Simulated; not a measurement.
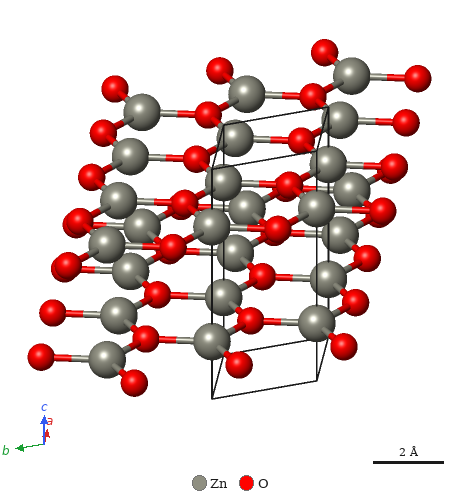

This is a symmetric starting cell of ZnO. Style: ball-and-stick. Shown: the cell of the calculation, repeated 3 × 2 × 1 with one cell outlined, from a free direction.

Theory: DFT PBE, scalar-relativistic, plane waves, PAW. Settings: plane-wave cutoff 420 eV; k-point mesh 9 × 9 × 4; occupations gaussian; smearing width 0.02 eV; no spin polarisation.

Now this is done to it. The cell is strained by +8.3 % along c and −0.7 % across it (volume +6.6 %), the atoms keeping their fractional coordinates. No relaxation follows. The starting cell wasn't computed here and needn't be at equilibrium, so the pressure needn't be due to the change alone.

Q: What does the calculation give for the changed structure?

A: The pressure is 1.1 GPa (not all of it need come from the change, since the unchanged cell can be under pressure at this level too). The principal stresses (compression positive) are 0.0 GPa along c and 1.7 GPa across it. All forces vanish by symmetry. Near-neighbour distances before and after: O–Zn 1.898 → 1.884 Å. The space group stays P6_3/mmc (No. 194).

Drawn alike, the variant:

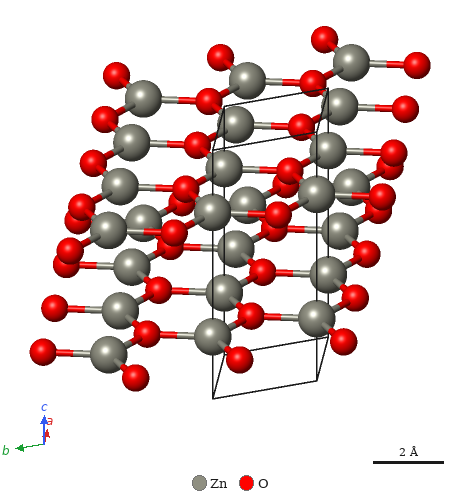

Time and hardware: the PBE single point behind this (4 atoms in its input) took 6.6 s (wall time) on one thread (processor not recorded). Launch command: `dft run input.yaml --threads 1 --pin off --max-ram 1331MiB --backend cpu --events-out ev --progress --plain --runs-dir out`. The program was a development build.
